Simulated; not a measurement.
## Mending a single-point calculation on Al

System: Al (I4/mmm, 1 atom in the cell, total charge −4).
Method of run A: DFT, PBEsol, plane waves, PAW, no spin polarisation.

The structure derives from an entry of the Crystallography Open Database. Some settings of this run were made unusual or wrong on purpose. Text and figures count atoms from 1; the logs count them from 0 in places.

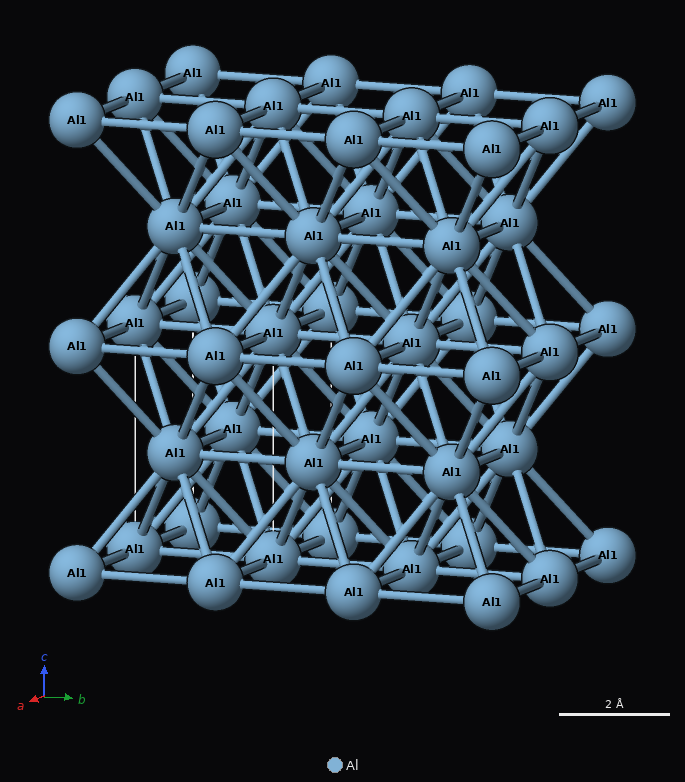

The input geometry (ball-and-stick view of the cell 2 times as large as that of the calculation, set on its symmetry axes, repeated 2 × 3 × 2, seen slightly off an axis; atoms are numbered from 1 in the order of the input). Near neighbours in the crystal (not all of them lie inside the picture): Al has 12 Al at 2.75 to 2.86 Å.

## The input, run A
```yaml
crystal:
  lattice:
    - [0.0, 1.9430208, 2.1049392]
    - [1.9430208, 0.0, 2.1049392]
    - [1.9430208, 1.9430208, 0.0]
  atoms:
    - { symbol: Al, position: [0.0, 0.0, 0.0] }
basis:
  ecutwfc: 420
kpoints:
  mp_grid: { grid: [20, 20, 20] }
hamiltonian:
  xc: pbesol
scf:
  occupations: { method: gaussian, width: 0.15 }
  max_iter: 80
output:
  forces: true
  eigenvalues: true
  stress: true
total_charge: -4
```

Launched with:
```bash
dft run input.yaml --threads 1 --pin off --max-ram 2560MiB --backend cpu --events-out ev --progress --plain --runs-dir out
```

Hardware: 1 thread of Arm Neoverse N1, 98 GiB of memory available, shared host.

## Output, shortened to warnings, some set-up lines, iterations and results (run A)
```
Basis set: ecut = 420 eV, 315 PW (Γ), exchange–correlation on 40×40×40 points (8 copies of the dense FFT grid, shifted against one another)
Symmetry: 16 space group operations
k-points: 641 of 8000
Initial density: superposition of atomic densities (neutral atoms scaled as one to the charged cell's electrons: chi_scale 0, normalization atom), corrected by the library's trained network
[...]
SCF iter   1: F=—  HF=-479.547237 eV  |F-HF|=—  |Δ(HF+E_count)|=         —  Δρ=3.46e-2  dr2=1.20e-1  ethr=1.77e-3  ⟨swp⟩=5.1  Hψ=39252  notcnv=0
SCF iter   2: F=—  HF=-479.203535 eV  |F-HF|=—  |Δ(HF+E_count)|=   3.44e-1  Δρ=1.27e-2  dr2=1.48e-2  ethr=1.72e-3  ⟨swp⟩=2.2  Hψ=14724  notcnv=0  defer=256
SCF iter   3: F=—  HF=-479.131081 eV  |F-HF|=—  |Δ(HF+E_count)|=   7.25e-2  Δρ=1.05e-3  dr2=1.51e-4  ethr=2.12e-4  ⟨swp⟩=2.0  Hψ=9743  notcnv=0  defer=256
SCF iter   4: F=—  HF=-479.130914 eV  |F-HF|=—  |Δ(HF+E_count)|=   1.67e-4  Δρ=1.06e-4  dr2=1.27e-6  ethr=2.15e-6  ⟨swp⟩=2.0  Hψ=7104  notcnv=0  defer=256
SCF iter   5: F=—  HF=-479.130907 eV  |F-HF|=—  |Δ(HF+E_count)|=   7.41e-6  Δρ=1.20e-5  dr2=1.37e-8  ethr=1.81e-8  ⟨swp⟩=2.6  Hψ=7256  notcnv=0  defer=256
SCF iter   6: F=-479.130907 eV  HF=-479.130907 eV  |F-HF|=6.82e-11  |Δ(HF+E_count)|=  8.79e-10  Δρ=9.29e-7  dr2=1.26e-10  ethr=1.95e-10  ⟨swp⟩=4.2  Hψ=22757  notcnv=0
SCF 1 converged in 6 iterations: F = -479.130907 eV  dr2 = 1.26e-10
SCF converged after 6 iterations
Free energy (F): -479.130907 eV
Harris-Foulkes:  -479.130907 eV  (|F-HF|=6.82e-11)
Internal energy: -479.125116 eV  (E = F + TS)
E sigma→0 (E₀):  -479.128011 eV
Entropy (-TS):   -0.005791 eV (-5.791 meV/atom)
Fermi energy:    14.235406 eV
--- Per-component energies (eV) ---
  E_band       = 44.993272
  E_kinetic    = 94.300441
  E_local      = 22.922285  (includes V_loc(G=0)·N_el)
  E_nonlocal   = 21.238382
  E_hartree    = 0.564924
  E_xc         = -84.333761
  E_vxc        = -87.032967  (∫ρ·V_xc dr)
  E_paw        = -459.409610  (= ΣΔE_a)
  E_vpaw       = -7.564710  (= ΣTr[D̂ρ^β])
  E_aug_tail   = -0.000007  (compensation charges beyond the density's cutoff)
  E_ewald      = -74.426909
  E_core_change = 0.019139  (= ΣΔE_core)
  E_smearing   = -0.005791  (= −TS)
  E_closure    = -0.000000  (closes the sum)
  E_deformation_potential = -62.705998  (in the stress; not in F)
  Σ components = -479.130907   (vs F -479.130907, Δ=0.00e0)
--- Forces (eV/Å), atoms counted from 1 ---
  atom   1  Al     0.00000000     0.00000000     0.00000000
  max |Σ_I F_I| component: 1.93e-34 eV/Å
--- Stress (GPa, compression-positive) ---
      -85.438488       0.000000       0.000000
        0.000000     -85.438488       0.000000
        0.000000       0.000000     -85.796209
  P = ⅓ Tr σ = -85.5577 GPa (-855.577 kbar)
```

Diagnose this run and give a change of the input that cures it.

Answer. The input was spoiled on purpose: a charge that the system can't hold (`total_charge`). The cell cannot bind or give up so many electrons; the background charge dominates. The program still converged, but the numbers can't be taken as results for the intended system.

A run of the same system that converges differs from this input as follows (lines with − go, lines with + come):
```diff
-  max_iter: 80
-total_charge: -4
```

## Output, shortened to warnings, some set-up lines, iterations and results (run B)
```
Basis set: ecut = 420 eV, 315 PW (Γ), exchange–correlation on 40×40×40 points (8 copies of the dense FFT grid, shifted against one another)
Symmetry: 16 space group operations
k-points: 641 of 8000
Initial density: superposition of atomic densities (neutral atoms: chi_scale 0, normalization atom), corrected by the library's trained network
[...]
SCF iter   1: F=—  HF=-524.535118 eV  |F-HF|=—  |Δ(HF+E_count)|=         —  Δρ=6.94e-4  dr2=3.14e-5  ethr=1.77e-3  ⟨swp⟩=4.7  Hψ=32570  notcnv=0
SCF iter   2: F=—  HF=-524.535140 eV  |F-HF|=—  |Δ(HF+E_count)|=   2.15e-5  Δρ=3.43e-4  dr2=6.98e-6  ethr=1.05e-6  ⟨swp⟩=1.9  Hψ=9635  notcnv=0
SCF iter   3: F=-524.535145 eV  HF=-524.535145 eV  |F-HF|=2.89e-9  |Δ(HF+E_count)|=   5.78e-6  Δρ=1.33e-5  dr2=1.73e-8  ethr=2.33e-7  ⟨swp⟩=1.0  Hψ=3567  notcnv=0
SCF iter   4: F=-524.535145 eV  HF=-524.535145 eV  |F-HF|=4.48e-10  |Δ(HF+E_count)|=  9.38e-10  Δρ=2.96e-6  dr2=1.30e-9  ethr=5.78e-10  ⟨swp⟩=1.3  Hψ=3814  notcnv=0
SCF iter   5: F=-524.535145 eV  HF=-524.535145 eV  |F-HF|=2.05e-12  |Δ(HF+E_count)|=  3.95e-10  Δρ=1.87e-7  dr2=5.36e-12  ethr=4.33e-11  ⟨swp⟩=1.1  Hψ=3632  notcnv=0
SCF iter   6: F=-524.535145 eV  HF=-524.535145 eV  |F-HF|=6.82e-13  |Δ(HF+E_count)|=  1.25e-12  Δρ=9.62e-8  dr2=1.67e-12  ethr=1.00e-12  ⟨swp⟩=2.0  Hψ=12478  notcnv=0
SCF 1 converged in 6 iterations: F = -524.535145 eV  dr2 = 1.67e-12
SCF converged after 6 iterations
Free energy (F): -524.535145 eV
Harris-Foulkes:  -524.535145 eV  (|F-HF|=6.82e-13)
Internal energy: -524.530452 eV  (E = F + TS)
E sigma→0 (E₀):  -524.532799 eV
Entropy (-TS):   -0.004693 eV (-4.693 meV/atom)
Fermi energy:    8.245313 eV
--- Per-component energies (eV) ---
  E_band       = 11.266337
  E_kinetic    = 23.407926
  E_local      = 10.315479  (includes V_loc(G=0)·N_el)
  E_nonlocal   = 10.476511
  E_hartree    = 0.108397
  E_xc         = -39.650262
  E_vxc        = -29.472561  (∫ρ·V_xc dr)
  E_paw        = -454.780730  (= ΣΔE_a)
  E_vpaw       = -3.677810  (= ΣTr[D̂ρ^β])
  E_aug_tail   = -0.000002  (compensation charges beyond the density's cutoff)
  E_ewald      = -74.426909
  E_core_change = 0.019139  (= ΣΔE_core)
  E_smearing   = -0.004693  (= −TS)
  E_closure    = 0.000000  (closes the sum)
  Σ components = -524.535145   (vs F -524.535145, Δ=0.00e0)
--- Forces (eV/Å), atoms counted from 1 ---
  atom   1  Al     0.00000000     0.00000000     0.00000000
  max |Σ_I F_I| component: 2.47e-32 eV/Å
--- Stress (GPa, compression-positive) ---
        4.008394       0.000000       0.000000
        0.000000       4.008394       0.000000
        0.000000       0.000000      -1.956173
  P = ⅓ Tr σ = 2.0202 GPa (20.202 kbar)
```

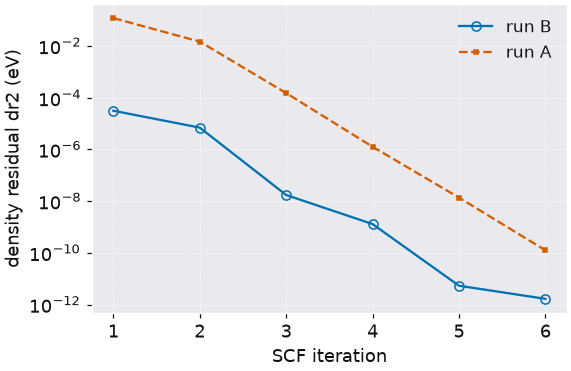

Convergence of the two runs: density residual dr2 against the SCF iteration. Run B takes 6 iterations in all, and run A takes 6.

## The two runs side by side

```csv
quantity,run A,run B
outcome,converged,converged
free energy per atom (eV),−479.1309,−524.5351
"energy per atom, smearing taken to zero (eV)",−479.1280,−524.5328
gap on the mesh (eV),0.00,0.00
pressure (GPa),−85.56,2.02
largest force (eV/Å),0.000,0.000
SCF iterations,6,6
irreducible k-points,641,641
plane waves at Γ,315,315
wall time (shared host),8.3 s,6.1 s
```

The total energies belong to different systems, so their difference says nothing on which is more stable or more accurate. The pressure goes from −85.56 to 2.02 GPa. A charged cell is computed with a uniform neutralising background, so its energy and pressure depend on the cell and aren't those of a real crystal. The number of SCF iterations is the same.
